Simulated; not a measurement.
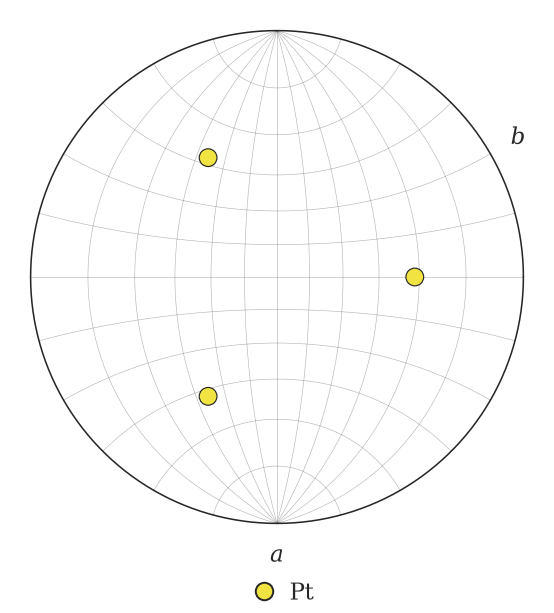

Directions from one selenium atom at (0, 0, 0.736) to its bonded neighbours, in stereographic projection down c (filled: above the plane of the page or in it, open: below). Crystal: PtSeS, the end point of a relaxation with the program, DFT PBEsol, scalar-relativistic, plane waves, PAW. All values are computed from the atomic coordinates in the standard setting (tolerance 0.002 Å).

Neighbours are counted up to 3.12 Å for Pt; other elements are left out.

```
Pt Se S
1.0
     3.66709    0.00000    0.00000
    -1.83354    3.17579    0.00000
     0.00000    0.00000    4.76432
Pt Se S
1 1 1
Direct
  0.33333 0.66667 0.00930
  0.00000 0.00000 0.73626
  0.66667 0.33333 0.25444
```

**How many neighbours are there, and at what angles?**

3: 3 Pt at 2.48 Å. Angles between bonds: 95° (3×).

**What is the site's symmetry in the crystal?**

Point group 3m (C3v), order 6: one threefold axis, three mirror planes. In No. 156, P3m1 this is Wyckoff position 1a.

Cost: a run of the PBEsol cell relaxation behind this (3 atoms in its input) needed 43 s of wall time on 2 threads of Intel Xeon 6975P-C (Granite Rapids), with a peak memory of 0.56 GiB. The host was shared with other jobs. The program was a development build.
